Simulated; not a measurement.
**Li₇BeNb₈O₂₄ (cell with a defect): density, localisation and related maps**

Input

```
crystal:
  lattice:
    - [-5.2230013802, -3.0155012528, 4.5982845463]
    - [5.2230013802, -3.0155012528, 4.5982845463]
    - [0.0, 6.0310025056, 4.5982845463]
  atoms:
    - { symbol: Be, position: [0.25, 0.25, 0.25], spin: 0.25 }
    - { symbol: Li, position: [0.75, 0.75, 0.25] }
    - { symbol: Li, position: [0.75, 0.25, 0.75] }
    - { symbol: Li, position: [0.25, 0.75, 0.75] }
    - { symbol: Li, position: [0.75, 0.75, 0.75] }
    - { symbol: Li, position: [0.25, 0.25, 0.75] }
    - { symbol: Li, position: [0.25, 0.75, 0.25] }
    - { symbol: Li, position: [0.75, 0.25, 0.25] }
    - { symbol: Nb, position: [0.5, 0.5, 0.5] }
    - { symbol: Nb, position: [0.0, 0.0, 0.5] }
    - { symbol: Nb, position: [0.0, 0.5, 0.0] }
    - { symbol: Nb, position: [0.5, 0.0, 0.0] }
    - { symbol: Nb, position: [0.0, 0.5, 0.5] }
    - { symbol: Nb, position: [0.5, 0.0, 0.5] }
    - { symbol: Nb, position: [0.5, 0.5, 0.0] }
    - { symbol: Nb, position: [0.0, 0.0, 0.0] }
    - { symbol: O, position: [0.5598147887, 0.4401852113, 0.25] }
    - { symbol: O, position: [0.0598147887, 0.9401852113, 0.25] }
    - { symbol: O, position: [0.0598147887, 0.4401852113, 0.75] }
    - { symbol: O, position: [0.5598147887, 0.9401852113, 0.75] }
    - { symbol: O, position: [0.4401852113, 0.25, 0.5598147887] }
    - { symbol: O, position: [0.9401852113, 0.75, 0.5598147887] }
    - { symbol: O, position: [0.9401852113, 0.25, 0.0598147887] }
    - { symbol: O, position: [0.4401852113, 0.75, 0.0598147887] }
    - { symbol: O, position: [0.4401852113, 0.5598147887, 0.75] }
    - { symbol: O, position: [0.9401852113, 0.0598147887, 0.75] }
    - { symbol: O, position: [0.9401852113, 0.5598147887, 0.25] }
    - { symbol: O, position: [0.4401852113, 0.0598147887, 0.25], spin: 0.25 }
    - { symbol: O, position: [0.75, 0.4401852113, 0.5598147887] }
    - { symbol: O, position: [0.25, 0.9401852113, 0.5598147887] }
    - { symbol: O, position: [0.25, 0.4401852113, 0.0598147887], spin: 0.25 }
    - { symbol: O, position: [0.75, 0.9401852113, 0.0598147887] }
    - { symbol: O, position: [0.5598147887, 0.75, 0.4401852113] }
    - { symbol: O, position: [0.0598147887, 0.25, 0.4401852113], spin: 0.25 }
    - { symbol: O, position: [0.0598147887, 0.75, 0.9401852113] }
    - { symbol: O, position: [0.5598147887, 0.25, 0.9401852113] }
    - { symbol: O, position: [0.25, 0.5598147887, 0.4401852113] }
    - { symbol: O, position: [0.75, 0.0598147887, 0.4401852113] }
    - { symbol: O, position: [0.75, 0.5598147887, 0.9401852113] }
    - { symbol: O, position: [0.25, 0.0598147887, 0.9401852113] }
  host:
    lattice:
      - [2.6115006901, 1.5077506264, 4.5982845463]
      - [-2.6115006901, 1.5077506264, 4.5982845463]
      - [0.0, -3.0155012528, 4.5982845463]
    atoms:
      - { symbol: Li, position: [0.25, 0.25, 0.25] }
      - { symbol: Li, position: [0.75, 0.75, 0.75] }
      - { symbol: Nb, position: [0.5, 0.5, 0.5] }
      - { symbol: Nb, position: [0.0, 0.0, 0.0] }
      - { symbol: O, position: [0.1303704226, 0.3696295774, 0.75] }
      - { symbol: O, position: [0.3696295774, 0.75, 0.1303704226] }
      - { symbol: O, position: [0.8696295774, 0.6303704226, 0.25] }
      - { symbol: O, position: [0.25, 0.8696295774, 0.6303704226] }
      - { symbol: O, position: [0.6303704226, 0.25, 0.8696295774] }
      - { symbol: O, position: [0.75, 0.1303704226, 0.3696295774] }
basis:
  ecutwfc: 420
  xc_grid: 2
kpoints:
  mp_grid: { grid: [2, 2, 2], shift: [0.5, 0.5, 0.5] }
hamiltonian:
  xc: pbe
scf:
  occupations: { method: gaussian, width: 0.01 }
output:
  forces: true
  stress: false
  eigenvalues: true
  populations: true
  charged_corrections: { defect_position: [0.25, 0.25, 0.25] }
  write_density: true
  write_potential: true
  elf: true
  volumetric_format: npy
magnetization:
  spin_polarized: true
relax:
  adjacent_minimum: "off"
  f_tol: 0.025
  max_steps: 45
```

Launched as:

```sh
dft run input.yaml --threads 4 --pin off --max-ram 10240MiB --backend cpu --events-out ev --progress --plain --runs-dir out
```

The fields are those of the run's last geometry, not of the input's.

Spin-polarised.

Method: DFT PBE, scalar-relativistic, plane waves, PAW.

Core electrons are frozen (PAW), and the valence fields are smoothed inside the atomic spheres.

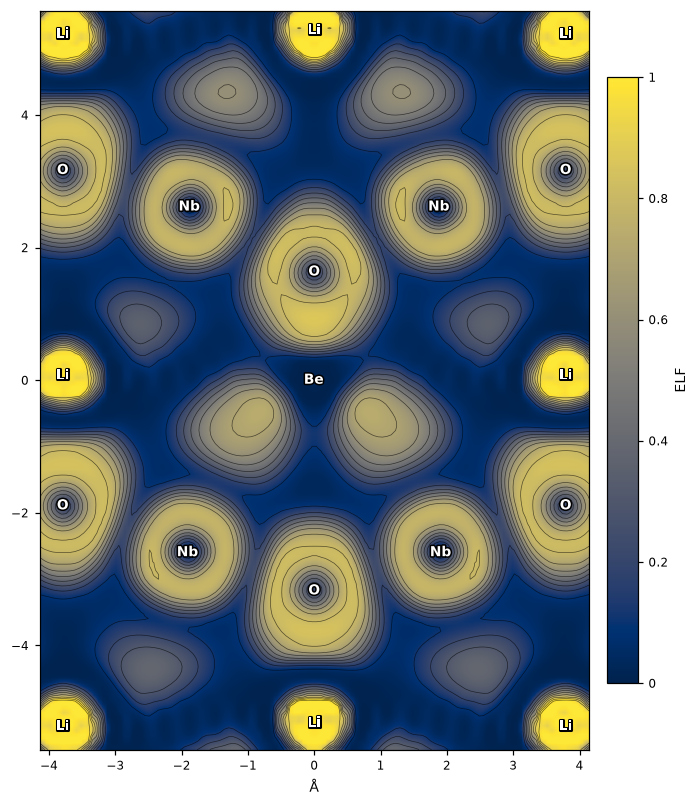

Figure 1. ELF on the (011) plane of the calculation cell.

Describe what can be read from this map.

Atoms in the plane: Be, Li, Nb and O. Atoms just off the plane (O, 0.9 Å away) can leave unmarked features too. Be–O (1.63 Å): the ELF peaks at about 0.85 in the valence shell of O, 0.7 Å from its nucleus, and is about 0.85 at the midpoint. Li–O (1.96 Å): the ELF peaks at about 0.85 in the valence shell of O, 0.6 Å from its nucleus, and is about 0.55 at the midpoint. Nb–O (1.99 Å): the ELF peaks at about 0.80 in the valence shell of O, 0.6 Å from its nucleus, and drops to about 0.25 between the two atoms: no shared electron pair shows on this line. Li–O (1.99 Å): the ELF peaks at about 0.85 in the valence shell of O, 0.6 Å from its nucleus, and is about 0.55 at the midpoint. Li–O (2.06 Å): the ELF peaks at about 0.85 in the valence shell of O, 0.6 Å from its nucleus, and is about 0.55 at the midpoint. The features right at Li and Nb lie inside the PAW spheres, where the map follows smoothed inner orbitals and isn't to be read closely.

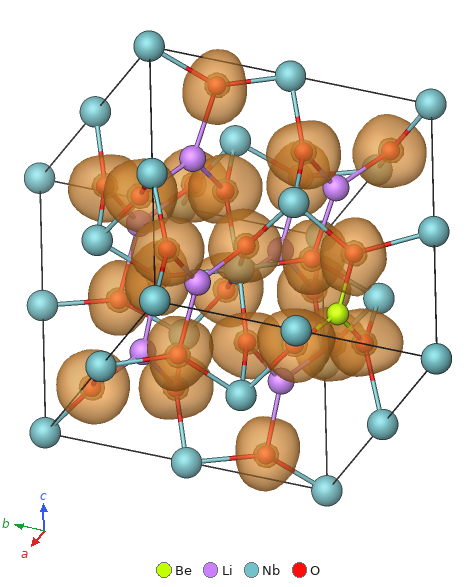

Figure 2. Isosurface of the electron localisation function at 0.65 (orange), seen at an oblique angle. Only the valence region is drawn (cores and ρ < 0.01 e/Å³ removed). Sticks mark near contacts.

Identify the bonds, lone pairs and shells in this picture.

The surface consists of 24 regions wrapped around O (the valence shell of each), counted in one cell of 40 atoms. Regions shared between cells count once.


 Nb–O (1.93 Å): the ELF peaks at about 0.80 in the valence shell of O, 0.6 Å from its nucleus, and drops to about 0.25 between the two atoms: no shared electron pair shows on this line.

Does the calculation give a band gap?

It has no gap at the Fermi level at this level of theory.

Time and hardware: the PBE relaxation behind this (40 atoms in its input) took 7.4 min of wall time on 4 threads of Arm Neoverse V1, with a peak memory of 1.7 GiB. The machine was shared, and the program was a development build.
